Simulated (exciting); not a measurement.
System: fcc Pt, space group Fm-3m, 1 atom in the primitive cell.

```
Pt
1.0
     0.00000    1.96090    1.96090
     1.96090    0.00000    1.96090
     1.96090    1.96090    0.00000
Pt
1
Direct
  0.00000 0.00000 0.00000
```

Level of theory: PBE, all-electron LAPW+lo, shipped species files, valence relativity iora*, no spin polarisation, no spin-orbit coupling, 12×12×12 k mesh, Fermi-Dirac smearing of 0.05 eV; code exciting sodium.

Predict the main features of the band structure and density of states. The path is Γ–X–W–K–Γ–L–U–W–L–K|U–X.

A metal: bands cross the Fermi level along this path. At U the nearest levels lie 0.19 eV below and 5.73 eV above the Fermi level. The density of states at the Fermi level is about 1.7 per eV and cell (mean within 0.25 eV).

Spin-orbit coupling is left out, which matters for Pt. Bands are joined in order of energy, so crossings between the computed points show as kinks or gaps.

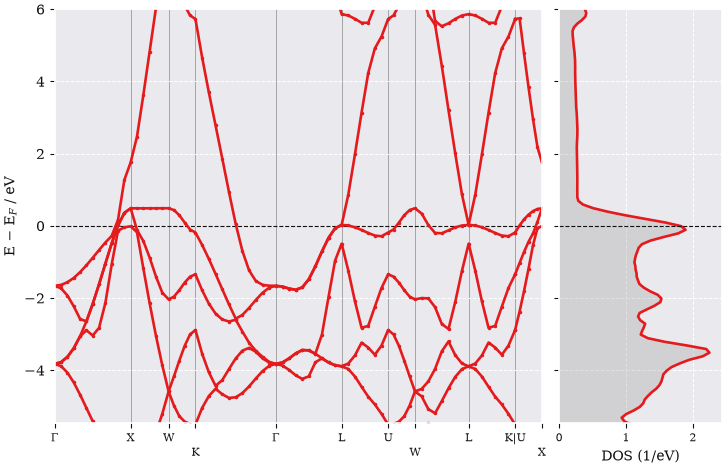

Band structure and density of states. Energies are counted from the Fermi level.

The PBE band structure behind this took 54 s of wall time on one thread of Intel Xeon Platinum 8488C (Sapphire Rapids). The command was `OMP_NUM_THREADS=1 exciting_smp`. The host was shared, so the time is rough.
